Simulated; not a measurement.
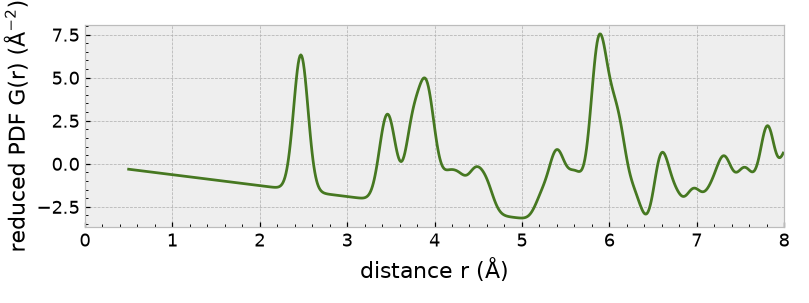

Simulated X-ray pair distribution function, G(r) = R(r)/r − 4πρ₀r, summed over the atomic distances of the structure with each pair weighted by the product of the atomic numbers (X-ray weights at Q = 0); every distance is a Gaussian of σ = 0.08 Å. No termination ripples are included.

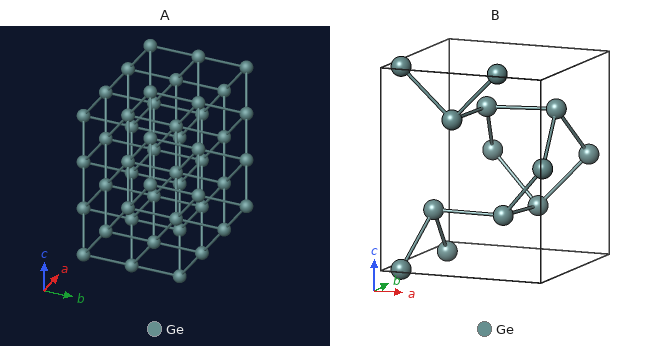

Candidate polymorphs:

A. Ge, a = 2.682 Å, b = 2.682 Å, c = 2.682 Å, α = 90.00°, β = 90.00°, γ = 90.00°, Pm-3m

B. Ge, a = 5.855 Å, b = 5.855 Å, c = 6.933 Å, α = 90.00°, β = 90.00°, γ = 90.00°, P4_32_12

Origins: A, coordinates from a relaxation with the program, DFT, r2SCAN, plane waves (500 eV) with PAW, scalar-relativistic; the starting structure was generated, so it need not be a known form of this composition; B, the geometry relaxed with DFT, LDA (PW92), plane waves (420 eV) with PAW, scalar-relativistic.

Which candidate gives this PDF?

Candidate B, Ge, P4_32_12 (first clear peaks at 2.47 Å (Ge–Ge) and 3.46 Å (Ge–Ge)). A would give first clear peaks at 2.68 Å (Ge–Ge) and 3.79 Å (Ge–Ge).

Of two timed runs behind this, the shorter took 14 s of wall time and the longer 42 s, on 1 to 2 threads of Intel Xeon Platinum 8259CL (Skylake/Cascade Lake), where recorded. Of these: r2SCAN relaxation, 14 s on one thread. Some hosts were shared, so the times are rough. The program was a development build.
